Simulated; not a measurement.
A series of calculations on FeSi16 and related structures

### Relaxation

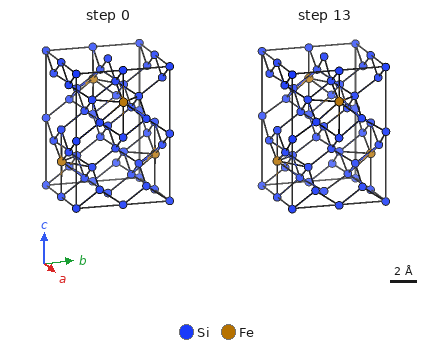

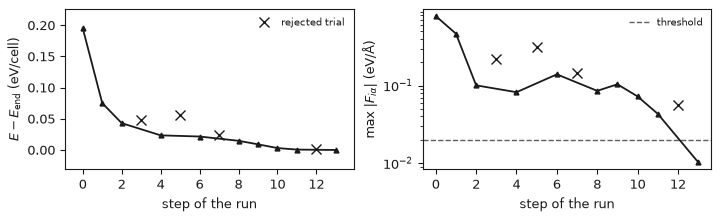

First and last geometry of a relaxation of a defect cell of composition FeSi16 (cell charge +1), with the history of the run. Style: ball-and-stick. Shown: the conventional cell (2 times the calculation's cell) (origin shifted), slightly off an axis. Lengths and directions refer to the drawn axes.

Case: Fe interstitial, charge +1, atoms relaxed.

These are results of an electronic-structure code, DFT r2SCAN, scalar-relativistic, plane waves, PAW, not measurements. Set-up: plane-wave cutoff 500 eV; k-point mesh 2 × 2 × 2; occupations gaussian; smearing width 0.02 eV; collinear spin; atoms relaxed in a fixed cell; force threshold 0.02 eV/Å; at most 60 steps.

Read the history and describe the run.

Answer. It converged. Over 9 accepted moves (13 points after the start) the energy falls by 0.195 eV per cell of the calculation. The largest force component goes from 0.79 to 0.01 eV/Å. The line search rejected the trial steps at points 3, 5, 7, 12 of the run, counted from 0. The atom that moves furthest is a Si atom (0.18 Å along [1 0 3]). Largest moves by element: Si 0.18 Å, Fe 0.05 Å. The lattice vectors keep their values. Near-neighbour distances that change, for instance: Fe–Si 2.258 → 2.394 Å, Si–Si 2.357 → 2.457 Å, Fe–Si 2.587 → 2.489 Å, Fe–Si 2.857 → 2.953 Å. Among the angles between lasting bonds that change: Si–Si–Si 109.5° → 99.0°, Si–Si–Fe 176.8° → 168.1°, Si–Si–Fe 177.5° → 170.7°.

```csv
step,"E − E(0), meV/atom","largest force component, eV/Å",note
0,0.00,0.7863,
1,-7.06,0.4662,
2,-8.95,0.1006,
3,-8.65,0.2188,rejected
4,-10.11,0.0821,
5,-8.19,0.3179,rejected
6,-10.22,0.1395,
7,-10.04,0.1473,rejected
8,-10.62,0.0855,
9,-10.95,0.1039,
10,-11.31,0.0724,
11,-11.45,0.0432,
12,-11.42,0.0565,rejected
13,-11.49,0.0103,
```

Limits of the set-up: the periodic images lie only 7.7 Å apart, so the values are limited by the cell's size; the cell is charged, on a uniform background, and energies carry no finite-size correction.

### Relaxation

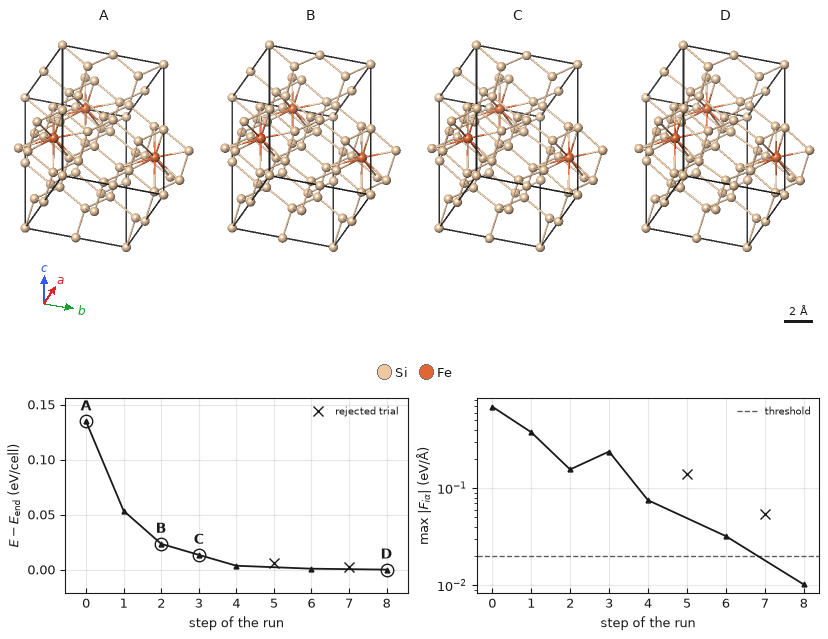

Frames of a relaxation of a defect cell of composition FeSi16 (cell charge +1), marked on the history of the run. The picture is a ball-and-stick view of the conventional cell (2 times the calculation's cell) (origin shifted), seen from a free direction. Lengths and directions refer to the drawn axes.

Case: Fe interstitial, charge +1, atoms relaxed.

All numbers below come from DFT PBE, scalar-relativistic, plane waves, PAW. (plane-wave cutoff 420 eV; k-point mesh 2 × 2 × 2; occupations gaussian; smearing width 0.02 eV; collinear spin; atoms relaxed in a fixed cell; force threshold 0.02 eV/Å; at most 60 steps)

### Describe the path.

The atom that moves furthest is a Si atom (0.15 Å roughly along [2 0 1]). By element the largest moves are Si 0.15 Å, Fe 0.08 Å. The cell stays as it was. Among the contacts that change: Fe–Si 2.270 → 2.387 Å, Fe–Si 2.776 → 2.887 Å, Fe–Si 2.741 → 2.820 Å, Fe–Si 2.317 → 2.392 Å. Among the angles between lasting bonds that change: Si–Si–Fe 177.0° → 171.2°, Si–Si–Si 109.5° → 104.3°, Si–Si–Si 109.5° → 114.2°. Over 6 accepted moves (8 points after the start) the energy falls by 0.135 eV per cell of the calculation. Largest force component: 0.69 eV/Å at the start, 0.01 eV/Å at the end. The line search rejected the trial steps at points 5, 7 of the run, counted from 0. The run took 45 s on 8 threads of Intel(R) Xeon(R) Platinum 8259CL CPU @ 2.50GHz (Skylake/Cascade Lake), on a shared host, peak memory 1.3 GiB. From step 0 to 2: a Si atom moves most (0.08 Å), energy −0.111 eV per cell of the calculation. From step 2 to 3: a Si atom moves most (0.09 Å), energy −10.0 meV per cell of the calculation. From step 3 to 8: a Si atom moves most (0.05 Å), energy −13.4 meV per cell of the calculation.

```csv
step,"E − E(0), meV/atom","largest force component, eV/Å",note
0,0.00,0.6905,
1,-4.78,0.3769,
2,-6.54,0.1559,
3,-7.13,0.2383,
4,-7.71,0.0752,
5,-7.57,0.1399,rejected
6,-7.87,0.0321,
7,-7.80,0.0537,rejected
8,-7.92,0.0102,
```

Limits of the set-up: the k-point mesh may be coarse for a cell with partly filled bands; the periodic images lie only 7.7 Å apart, so the values are limited by the cell's size; the cell is charged, on a uniform background, and energies carry no finite-size correction.

### Path

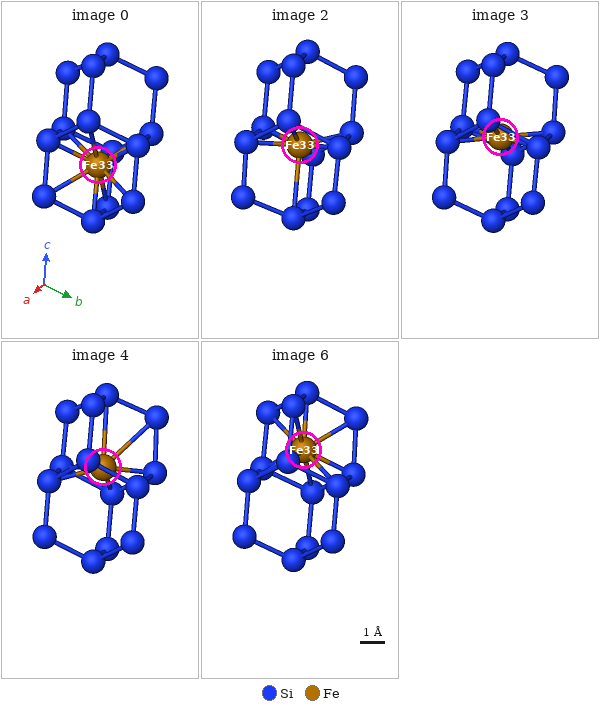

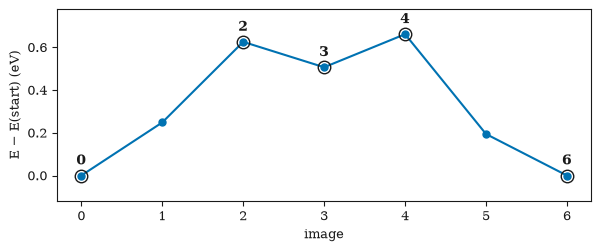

A search for the minimum-energy path of a defect cell of composition FeSi$_{32}$ (cell charge +1) (33 atoms in the cell) by the nudged elastic band. Images are numbered from 0 (start) to 6 (end). A ball-and-stick model of the atoms within 4.2 Å of the middle of the path, seen slightly off an axis. The moving atom is ringed, with any periodic copies. Bonds to atoms that aren't drawn are left out.

Computed with an electronic-structure code, DFT LDA, scalar-relativistic, plane waves, PAW. Run with plane-wave cutoff 420 eV; k-point mesh 2 × 2 × 2; Gaussian smearing 0.02 eV; spin collinear; 5 movable images; climbing image.

Describe the mechanism and the energy profile.

The two ends have the same energy, and the highest point, image 4, lies 0.66 eV above the start. The profile has 2 maxima (images 2, 4) with a dip at image 3 (+0.51 eV), so the process runs in steps. The path has more than one stage, and so few images may leave a stage unresolved. The Fe atom travels furthest, 2.32 Å from end to end, along +c, on a straight line. At the highest image its nearest neighbour (Si) is 2.26 Å away, against 2.38 Å at the start, and the surrounding atoms stand up to 0.12 Å off the mean of their end positions. The band converged in 8 iterations. The largest component of the band force went from 1.3 to 0.021 eV/Å. The climbing image converged on the top of the path. Its curvatures weren't checked.

Limits of the set-up: the cell is charged, on a uniform background, and energies carry no finite-size correction.

Cost: 3.2 min on 8 threads of AMD EPYC 9R45 96-Core Processor (Zen 5) (shared host), peak memory 5.4 GiB.
